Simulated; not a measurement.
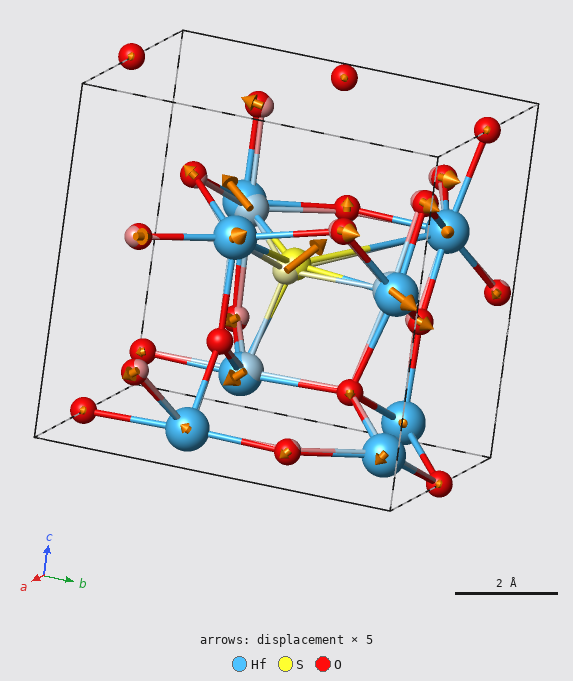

This is a relaxation of a defect cell of composition Hf8SO15. The starting structure is drawn faded, the final one solid; orange arrows show the displacements, 5 times their true length.

A ball-and-stick model of the cell of the calculation (origin shifted), seen slightly off an axis.

Theory: DFT PBE, scalar-relativistic, plane waves, PAW.

The input:
```yaml
crystal:
  lattice:
    - [4.2677985334, 0.0, 5.2715318497]
    - [-5.1609175396, 5.2121208449, 0.0053571393]
    - [-5.1609175396, -5.2121208449, 0.0053571393]
  atoms:
    - { symbol: Hf, position: [0.7083732276, 0.9448498408, 0.4877885583] }
    - { symbol: Hf, position: [0.7083732276, 0.4448498408, 0.9877885583] }
    - { symbol: Hf, position: [0.7916267724, 0.0122114417, 0.0551501592] }
    - { symbol: Hf, position: [0.7916267724, 0.5122114417, 0.5551501592] }
    - { symbol: Hf, position: [0.2916267724, 0.5551501592, 0.0122114417] }
    - { symbol: Hf, position: [0.2916267724, 0.0551501592, 0.5122114417] }
    - { symbol: Hf, position: [0.2083732276, 0.4877885583, 0.4448498408] }
    - { symbol: Hf, position: [0.2083732276, 0.9877885583, 0.9448498408] }
    - { symbol: S, position: [0.9766481039, 0.1351254423, 0.3923389989] }
    - { symbol: O, position: [0.9766481039, 0.6351254423, 0.8923389989] }
    - { symbol: O, position: [0.5233518961, 0.6076610011, 0.3648745577] }
    - { symbol: O, position: [0.5233518961, 0.1076610011, 0.8648745577] }
    - { symbol: O, position: [0.0233518961, 0.3648745577, 0.1076610011] }
    - { symbol: O, position: [0.0233518961, 0.8648745577, 0.6076610011] }
    - { symbol: O, position: [0.4766481039, 0.8923389989, 0.1351254423] }
    - { symbol: O, position: [0.4766481039, 0.3923389989, 0.6351254423] }
    - { symbol: O, position: [0.3484185087, 0.804973257, 0.4763254661] }
    - { symbol: O, position: [0.3484185087, 0.304973257, 0.9763254661] }
    - { symbol: O, position: [0.1515814913, 0.5236745339, 0.695026743] }
    - { symbol: O, position: [0.1515814913, 0.0236745339, 0.195026743] }
    - { symbol: O, position: [0.6515814913, 0.695026743, 0.0236745339] }
    - { symbol: O, position: [0.6515814913, 0.195026743, 0.5236745339] }
    - { symbol: O, position: [0.8484185087, 0.9763254661, 0.804973257] }
    - { symbol: O, position: [0.8484185087, 0.4763254661, 0.304973257] }
  host:
    lattice:
      - [5.1609175396, 0.0, -0.0053571393]
      - [0.0, 5.2121208449, 0.0]
      - [-0.8931190063, 0.0, 5.2768889889]
    atoms:
      - { symbol: Hf, position: [0.2757348285, 0.4570612825, 0.7083732276] }
      - { symbol: Hf, position: [0.7242651715, 0.9570612825, 0.7916267724] }
      - { symbol: Hf, position: [0.7242651715, 0.5429387175, 0.2916267724] }
      - { symbol: Hf, position: [0.2757348285, 0.0429387175, 0.2083732276] }
      - { symbol: O, position: [0.4491836627, 0.7427864434, 0.9766481039] }
      - { symbol: O, position: [0.5508163373, 0.2427864434, 0.5233518961] }
      - { symbol: O, position: [0.5508163373, 0.2572135566, 0.0233518961] }
      - { symbol: O, position: [0.4491836627, 0.7572135566, 0.4766481039] }
      - { symbol: O, position: [0.0671197856, 0.3286477909, 0.3484185087] }
      - { symbol: O, position: [0.9328802144, 0.8286477909, 0.1515814913] }
      - { symbol: O, position: [0.9328802144, 0.6713522091, 0.6515814913] }
      - { symbol: O, position: [0.0671197856, 0.1713522091, 0.8484185087] }
basis:
  ecutwfc: 420
  xc_grid: 2
kpoints:
  mp_grid: { grid: [2, 2, 2], shift: [0.5, 0.5, 0.5] }
hamiltonian:
  xc: pbe
scf:
  occupations: { method: gaussian, width: 0.02 }
output:
  forces: true
  stress: false
  eigenvalues: true
  charged_corrections: { defect_position: [0.9766481, 0.13512544, 0.392339] }
relax:
  adjacent_minimum: "off"
  f_tol: 0.03
  max_steps: 40
```

Launched with:
```bash
dft run input.yaml --threads 8 --pin off --max-ram 16384MiB --backend cpu --events-out ev --progress --plain --runs-dir out
```

> What happened in the run?

The energy falls by 2.019 eV per cell of the calculation in 4 accepted moves (5 points after the start). The largest force component goes from 5.5 to 0.027 eV/Å. The line search rejected the trial step at point 3 of the run, counted from 0. S9 moves most: 0.23 Å roughly along [0 1 1]. By element the largest moves are S 0.23 Å, Hf 0.22 Å, O 0.11 Å. The cell stays as it was. Among the contacts that change: Hf1–Hf7 3.438 → 3.095 Å, Hf3–S9 2.171 → 2.433 Å, Hf4–S9 3.870 → 3.636 Å, Hf1–Hf3 3.464 → 3.675 Å. Among the angles between lasting bonds that change: Hf1–S9–Hf7 133.0° → 145.8°, Hf1–O17–Hf7 109.8° → 101.0°, Hf1–O11–Hf7 101.5° → 93.5°. The run took 33 s on 8 threads of Arm Neoverse V1, with other jobs on the host, peak memory 1.2 GiB.

Limits of the set-up: the periodic images lie only 6.8 Å apart, so the values are limited by the cell's size.
